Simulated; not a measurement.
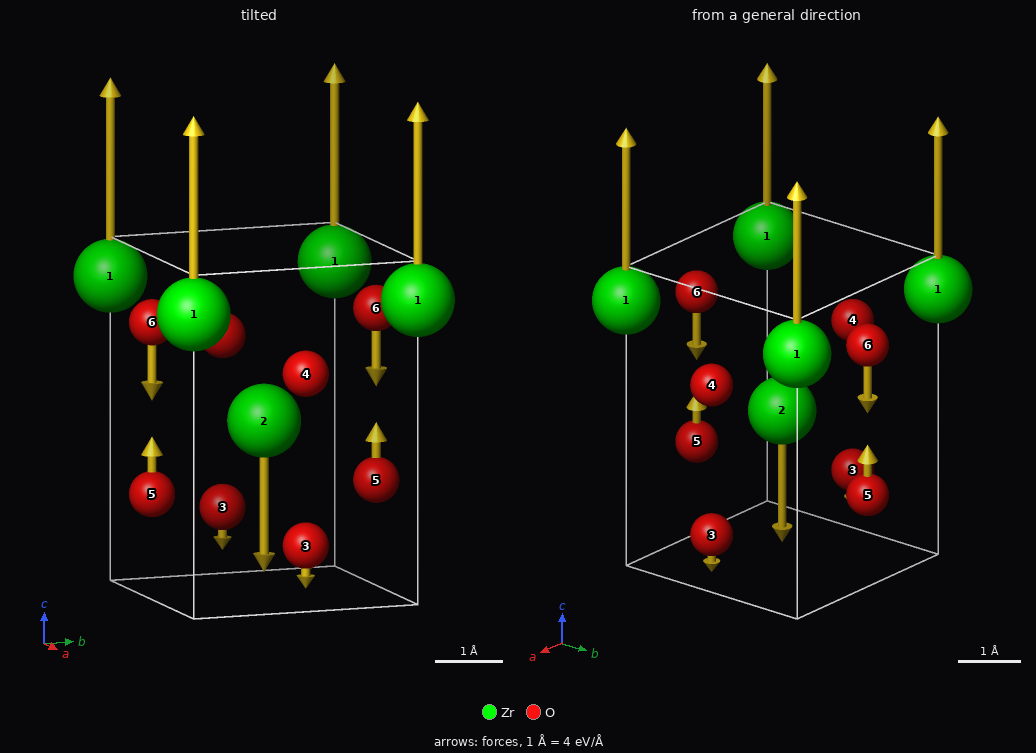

Crystal structure, spheres-only style, seen slightly off an axis and from a general direction. Atoms at the boundary of the simulation cell (the box) are drawn once for each face, edge or corner they touch. The arrows are the computed forces on the atoms.

System: ZrO$_{2}$. Theory: DFT PBE, scalar-relativistic, plane waves, PAW. Numerical settings: a cutoff energy of 420 eV, k-point mesh 6×6×4, Gaussian smearing of 0.05 eV, no spin polarisation.

> Judging by the arrows, is the geometry relaxed?

No. The atoms still feel forces of up to about 10 eV/Å, far above a usual threshold of 0.01 to 0.03 eV/Å.

> Identify the atom with the maximum force.

Zr1, about 10 eV/Å.

The model was built from a structure as deposited in the Crystallography Open Database. The cell was then strained or its atoms displaced on purpose. The program was used for an electronic-structure calculation on it.

The PBE single point behind this (6 atoms in its input) needed 6.1 s of wall time on 2 threads of Intel Xeon Platinum 8375C (Ice Lake), with a peak memory of 0.41 GiB. The host was shared, and the program was a development build.
